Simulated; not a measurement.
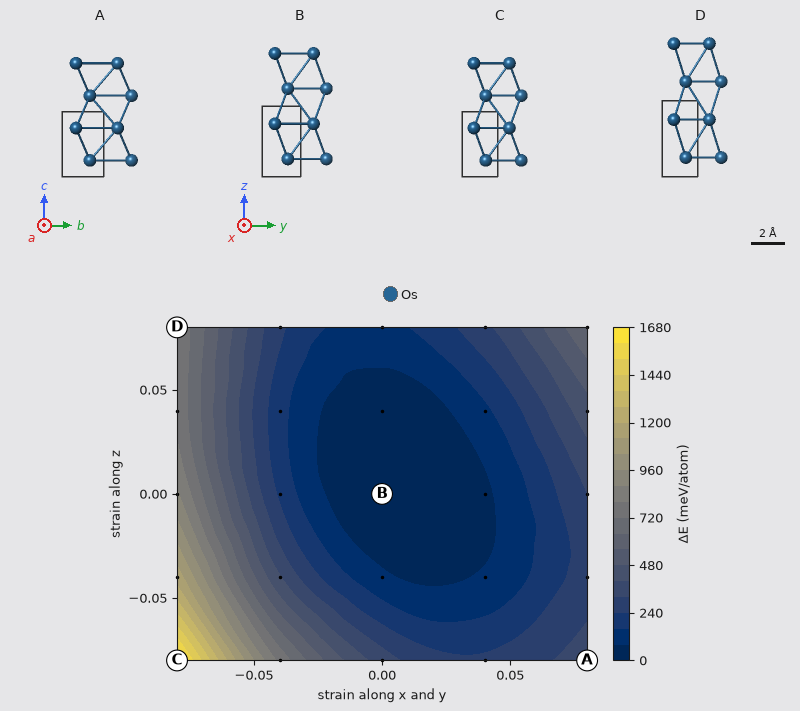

Crystalline Os (P6_3/mmc): the cell is strained equally along x and y and separately along z, with the atoms kept at their fractional coordinates. x, y and z are the Cartesian axes of the input. The map is interpolated between the computed points (dots). The lettered frames are marked on it. Style: ball-and-stick. Shown: the cell of the calculation, repeated 3 × 2 × 2 with one cell outlined, along the a axis.

Level of theory: DFT PBE, scalar-relativistic, plane waves, PAW. (plane-wave cutoff 420 eV; k-point mesh 18 × 18 × 12; occupations gaussian; smearing width 0.15 eV; no spin polarisation). Energies (free energies at the smearing named) are counted from the cell as listed in its source, which wasn't relaxed.

> Where is the lowest point of the map, and what else does it tell?

In pairs of (strain along x and y; strain along z): the lowest computed point lies at (0.000, 0.000) (0 meV/atom), the highest at (−0.080, −0.080) (1660 meV/atom). The valley is tilted: raising the in-plane strain is made harder by raising the strain along z. Over the ranges scanned the energy rises more along the first axis, the in-plane strain. The pressure runs from −49.8 GPa at (0.080, 0.080) to 202.9 GPa at (−0.080, −0.080). The frames lie at A (0.080, −0.080): 358 meV/atom, B (0.000, 0.000): 0 meV/atom, C (−0.080, −0.080): 1660 meV/atom, D (−0.080, 0.080): 790 meV/atom.

Cost: 24 of the runs behind this (PBE single point; inputs of 2 atoms) needed 5.5 to 10 s of wall time each (median 6.8 s), on one thread of Arm Neoverse V1. Launch command: `dft run input.yaml --threads 1 --pin off --max-ram 2560MiB --backend cpu --events-out ev --progress --plain --runs-dir out`. The hosts were shared, and the program was a development build.
